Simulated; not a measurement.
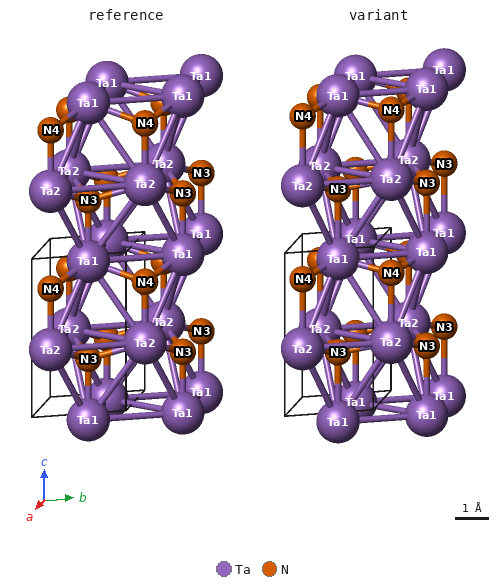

Left: a symmetric starting cell of TaN. Right: the same structure after one change, at the same scale. Style: ball-and-stick. Shown: the cell of the calculation, repeated 2 × 2 × 2 with one cell outlined, slightly off an axis.

These are results of an electronic-structure code, DFT PBEsol, scalar-relativistic, plane waves, PAW, not measurements. Set-up: plane-wave cutoff 420 eV; k-point mesh 15 × 15 × 8; occupations gaussian; smearing width 0.1 eV; no spin polarisation.

What distinguishes the right structure from the left one?

Answer. The cell is strained by +2.9 % along c and −6.1 % across it (volume −9.2 %) and atoms are displaced by 0.10 Å relative to the cell: N3 0.10 Å along +c, Ta2 0.10 Å along −c. No relaxation follows. The starting cell wasn't computed here and needn't be at equilibrium, so the pressure needn't be due to the change alone.

What does the change do?

Answer. Some distances before and after: N–Ta 1.902 → 2.164 Å, Ta–Ta 3.050 → 2.865 Å, N–Ta 1.850 → 1.697 Å. The space group stays P6_3mc (No. 186). The pressure is 249.5 GPa (not all of it need come from the change, since the unchanged cell can be under pressure at this level too). The principal stresses (compression positive) are 84.5 GPa along c and 332.0 GPa across it. The largest forces, 8.4 eV/Å, act on Ta1, Ta2, N3 and N4; on N3 it points along −c. The forces point straight back along the displacements (cosine −1.00).

Run time: the PBEsol single point behind this (4 atoms in its input) took 10 s on one thread (processor not recorded). The program was a development build.
